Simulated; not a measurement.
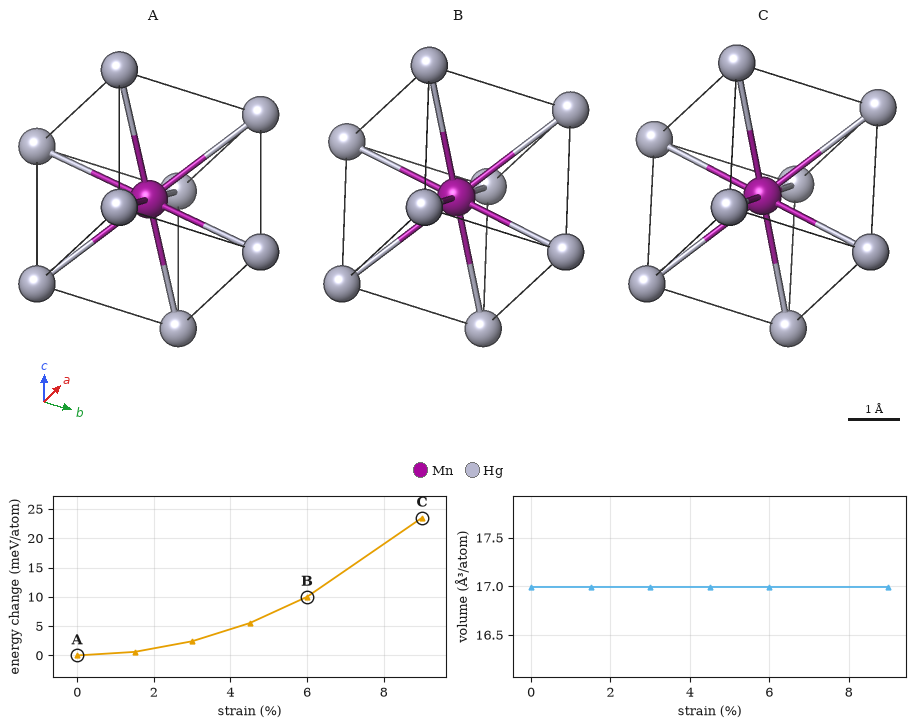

Members of a series of calculations on crystalline MnHg (set up in Pm-3m), marked on the first curve. Style: ball-and-stick. Shown: the cell of the calculation, from a free direction.

All numbers below come from an electronic-structure code, DFT PBEsol, scalar-relativistic, plane waves, PAW. (plane-wave cutoff 420 eV; k-point mesh 14 × 14 × 14; occupations gaussian; smearing width 0.1 eV; collinear spin)

Q: Which kind of strain is it, and how does the structure respond?

A: Shear of c along a, cell held, atoms relaxed. A (strain 0.0 %): energy change 0.0 meV/atom, volume 17.00 Å³ per atom. B (strain 6.0 %): energy change 10.0 meV/atom, volume 17.00 Å³ per atom. C (strain 9.0 %): energy change 23.5 meV/atom, volume 17.00 Å³ per atom. The rest compares A with C. The drawn cell changes at constant volume: a = b unchanged at 3.239 Å, c 3.239 → 3.253 Å (+0.4 %), β 90.0° → 84.9°. Near-neighbour distances before and after: Hg–Mn 2.805 → 2.724 to 2.892 Å.

Run times: 6 of the runs behind this (PBEsol single point; inputs of 2 atoms) took 20 to 48 s of wall time each (median 47 s), on one thread (processor not recorded). The program was a development build.
